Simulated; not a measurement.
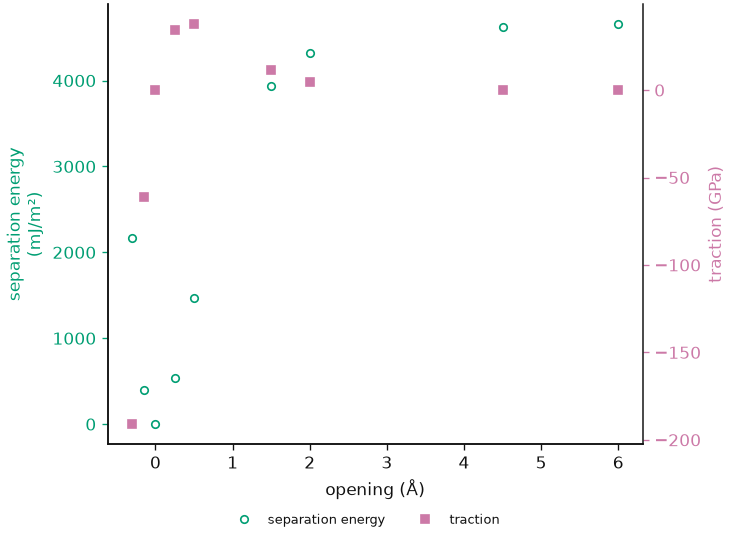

The plot gives the computed separation energy and traction against opening for TaCuN₂, space group R-3m (No. 166).

Structure:
```yaml
crystal:
  lattice:
    - [-1.56077, -2.70334, 0.00000]
    - [1.56077, -2.70334, 0.00000]
    - [0.00000, 0.00000, 17.34253]
  atoms:
    - { symbol: Ta, position: [0.00000, 0.00000, 0.44720] }
    - { symbol: Ta, position: [0.33333, 0.33333, 0.78053] }
    - { symbol: Ta, position: [0.66667, 0.66667, 0.11387] }
    - { symbol: Cu, position: [0.66667, 0.66667, 0.61387] }
    - { symbol: Cu, position: [0.00000, 0.00000, 0.94720] }
    - { symbol: Cu, position: [0.33333, 0.33333, 0.28053] }
    - { symbol: N, position: [0.00000, 0.00000, 0.05277] }
    - { symbol: N, position: [0.33333, 0.33333, 0.38610] }
    - { symbol: N, position: [0.66667, 0.66667, 0.71943] }
    - { symbol: N, position: [0.00000, 0.00000, 0.84163] }
    - { symbol: N, position: [0.33333, 0.33333, 0.17497] }
    - { symbol: N, position: [0.66667, 0.66667, 0.50830] }
```

Computed with an electronic-structure code: rigid opening of a crystal across a plane by lengthening cell vector c along the normal, one cut a cell, unrelaxed, by plane-wave density functional theory with PAW datasets, free energies less that of the undisturbed cell; scalar-relativistic. Level: PBEsol, no spin polarisation.

wave cutoff 420 eV; k mesh 12×12×2; occupations Gaussian; smearing width 0.03 eV; k shift (0, 0, 0) (mesh steps); start relaxed; height of the cut 0 (fraction of cell vector c).

The points at opening 0.75 Å, 1.00 Å and 3.00 Å are left out of the plot. What values does the calculation give there?

```tsv
opening (Å)	separation energy (mJ/m²)	traction (GPa)
0.75	2345.1	32
1.00	3058.0	24
3.00	4558.1	1
```

Note: gap closes along the scan on a mesh chosen for the insulator; narrow smearing for a metal.

Time and hardware: 12 of the runs behind this (PBEsol single point; inputs of 12 atoms) took 18 to 58 s of wall time each (median 34 s), on 2 threads of Arm Neoverse V1. Launch command: `dft run input.yaml --threads 2 --pin off --max-ram 5120MiB --backend cpu --events-out ev --progress --plain --runs-dir out`. The hosts were shared with other jobs. The program was a development build.
